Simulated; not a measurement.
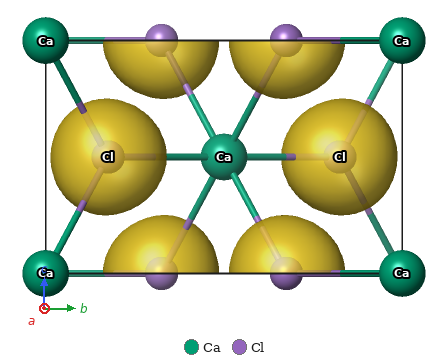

The picture shows: CaCl2. Density of the Kohn–Sham states from −2.7 to 0.0 eV about the valence-band maximum (the whole upper valence band), scaled to one electron a cell: yellow surface at 0.015 1/Å³, in the conventional cell seen along the a axis.

Space group Pnnm.

Theory: DFT PBE, scalar-relativistic, plane waves, PAW.

Core electrons are frozen (PAW), so the fields are smoothed inside the atomic spheres.

Input

```
crystal:
  lattice:
    - [6.24, 0.0, 0.0]
    - [0.0, 6.43, 0.0]
    - [0.0, 0.0, 4.2]
  atoms:
    - { symbol: Ca, position: [0.0, 0.0, 0.0] }
    - { symbol: Ca, position: [0.5, 0.5, 0.5] }
    - { symbol: Cl, position: [0.275, 0.325, 0.0] }
    - { symbol: Cl, position: [0.725, 0.675, 0.0] }
    - { symbol: Cl, position: [0.775, 0.175, 0.5] }
    - { symbol: Cl, position: [0.225, 0.825, 0.5] }
basis:
  ecutwfc: 420
  fft_grid_basis: typed
kpoints:
  mp_grid: { grid: [4, 4, 6] }
hamiltonian:
  xc: pbe
  pseudopotentials: { kind: paw }
scf:
  occupations: { method: gaussian, width: 0.05 }
  n_extra_bands: 6
output:
  forces: true
  stress: false
  eigenvalues: true
  bader: false
  write_density: false
  volumetric_format: npy
  band_densities:
    - { e_range: [-3.3, -2.69] }
    - { e_range: [2.69, 3.3] }
    - { e_range: [-5.42, -2.67] }
    - { e_range: [-15.79, -15.21] }
    - { e_range: [-22.23, -22.07] }
  dos:
    e_range: [-30, 8]
    de: 0.02
    method: { smearing: { sigma: 0.03, scheme: gaussian } }
    projected: { site_lists: { Ca: [Ca], Cl: [Cl] } }
checkpoint:
  read: start.run
  write: ck
  compress: false
  write_wavefunctions: false
  write_every: 100000
```

Run with:

```sh
dft run input.yaml --threads 2 --pin off --max-ram 4096MiB --backend cpu --events-out ev --progress --plain --runs-dir out
```

The picture shows the conventional cell (a = 6.24 Å, b = 6.43 Å, c = 4.20 Å, α = 90.00°, β = 90.00°, γ = 90.00°).

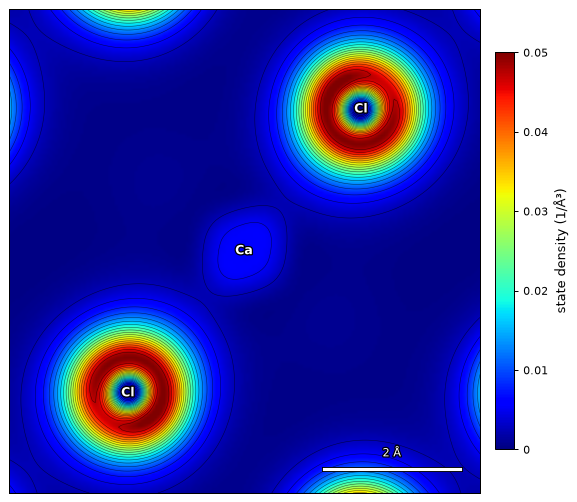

The same field as a map on the (001) plane of the conventional cell.

**What is the character of these states?**

Projected on a minimal set of atomic orbitals (Löwdin), they are Cl 3p (over 95 %). In space (atomic cells sized by Bader volumes) the density divides as Cl over 95 % and Ca little. The group holds 24 electrons when full, in the cell of the calculation (6 atoms).

The run took 12 s on 2 threads of Arm Neoverse N1, with other jobs on the host, peak memory 0.45 GiB.
